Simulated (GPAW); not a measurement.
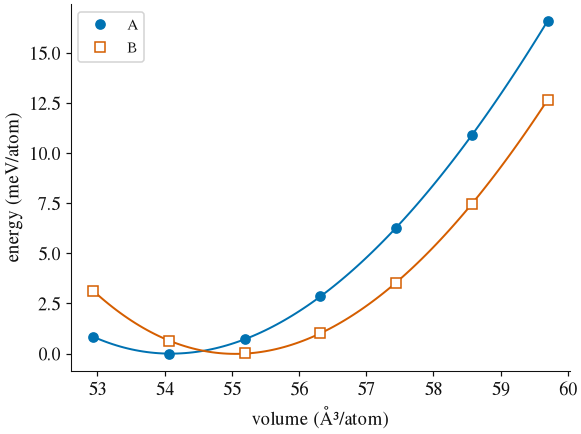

The figure compares two calculations of the energy against volume, each curve from its own zero. The first is for Sr, space group Fm-3m (No. 225).

The cell holds 1 atom.

How it was computed, with GPAW 26.7.0: PAW DFT in plane waves, on a grid or in atomic orbitals, no spin polarisation; energies at scaled volumes of the given cell, shape and fractions fixed, counted from the fit's minimum, third-order Birch-Murnaghan fit. Level: PBE with D3.

k mesh 8×8×8; occupations Fermi–Dirac; smearing width 0.05 eV; potentials GPAW PAW data sets (gpaw data 1.2.1); wave cutoff 600 eV; program settings basis pw.

In the second, the level changes from PBE with D3 to PBE.

Question: Which of A and B is the second calculation, and what did the change do?

Answer: B. The equilibrium volume rises from 54.09 to 55.05 Å³/atom (+1.8 %) and the bulk modulus rises from 10.6 to 11.7 GPa (+10 %).

V0 and the bulk modulus come from third-order Birch–Murnaghan fits.

Wall times: PBE+D3 equation of state, 67 s; PBE equation of state, 70 s. They ran on one thread of Arm Neoverse V1. The times give a sense of scale, and aren't a controlled comparison. The hosts were shared with other jobs.
